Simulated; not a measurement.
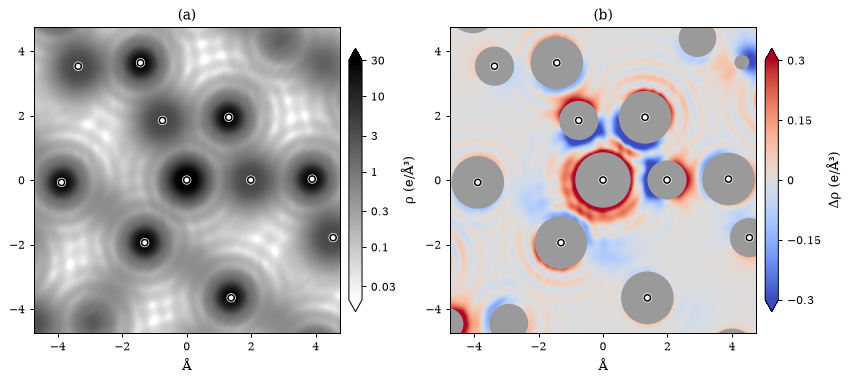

A point defect in AlGa3N4, in a 64-site supercell (relaxed): (a) valence pseudo-density and (b) its difference from the perfect crystal, on a plane through the defect site (centre) and two of its neighbours; periodic copies of the defect may show near the edges. Circles mark nuclei; grey discs cover the cores in (b).

Host space group Pm; k mesh 2×2×1, Gaussian smearing of 0.05 eV; spin-polarised. The host cell comes from a database of computed structures, not from a measurement. Periodic copies of the defect are only 8.2 Å apart, so its states may overlap. The defect started at one place with small seeded moments; other sites and spin states weren't tried.

These are results of an electronic-structure code, DFT PBE, scalar-relativistic, plane waves, PAW, not measurements.

Q: Which defect is it: a gallium vacancy, interstitial Cu or a nitrogen vacancy?

A: Interstitial Cu: the cell holds an extra atom off the host sites. Counted by group (filled d shells left out), the cell holds 1 valence electron more than the perfect one, and a moment of 0.4 μB.

Run times: 3 timed runs behind this (inputs of 64 to 65 atoms) needed 22 s to 6 min of wall time each, on 8 threads of Arm Neoverse N1. Launch command: `dft run input.yaml --threads 8 --pin off --max-ram 16384MiB --backend cpu --events-out ev --progress --plain --runs-dir out`. The machines were shared, so the times are rough. The program was a development build.
